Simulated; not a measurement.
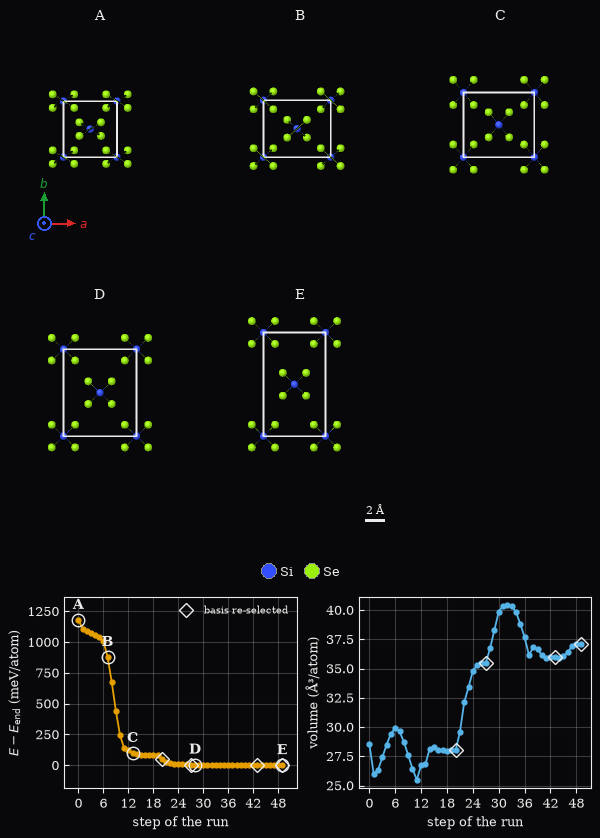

Frames of a relaxation of crystalline SiSe2 (built on the SiSe2-type type), marked on the history of the run. A ball-and-stick model of the conventional cell (2 times the calculation's cell), seen along the c axis. Lengths and directions refer to the drawn axes.

The calculation used DFT PBE, scalar-relativistic, plane waves, PAW. (plane-wave cutoff 420 eV; k-point mesh 8 × 8 × 8; occupations gaussian; smearing width 0.05 eV; no spin polarisation; cell and atoms relaxed; force threshold 0.01 eV/Å; at most 60 steps)

> What happens along the run?

After 45 accepted moves (49 points after the start) the energy has fallen by 1179 meV per atom. The largest force component goes from 0.63 to 0.0044 eV/Å. The pressure goes from −3.77 to −0.01 GPa. The SCF was repeated 4 times at an unchanged geometry on a basis and grid sized afresh for the cell, which shifted the energy by 31.8 meV per atom at most. The largest moves relative to the cell, 0.16 Å, are those of Se atoms. Si stays in place. The drawn cell changes as follows: a 5.779 → 6.701 Å (+15.9 %), b 6.050 → 11.193 Å (+85.0 %), c 9.792 → 5.933 Å (−39.4 %); the volume changes by +30.0 %. Near-neighbour distances that change, for instance: Se–Se 3.075 → 5.659 Å, Si–Si 4.896 → 2.966 Å, Se–Se 3.284 → 4.586 Å, Se–Se 2.756 → 3.520 Å. Among the angles between lasting bonds that change: Si–Se–Si 121.3° → 80.2°, Se–Si–Se 58.7° → 99.8°, Se–Si–Se 149.8° → 115.2°. The space group stays Ibam (No. 72). Cost: 8.7 min on 4 threads of Arm Neoverse V2, on a shared host, peak memory 1 GiB. Energy changes below include the shifts from bases selected anew. From step 0 to 7: Se atoms move most (0.46 Å), volume +3.8 %, energy −301 meV per atom. From step 7 to 13: Se atoms move most (0.27 Å), volume −9.4 %, energy −780 meV per atom. From step 13 to 28: Se atoms move most (0.62 Å), volume +37.0 %, energy −93.9 meV per atom. From step 28 to 49: Se atoms move most (0.29 Å), volume +0.9 %, energy −4.4 meV per atom.
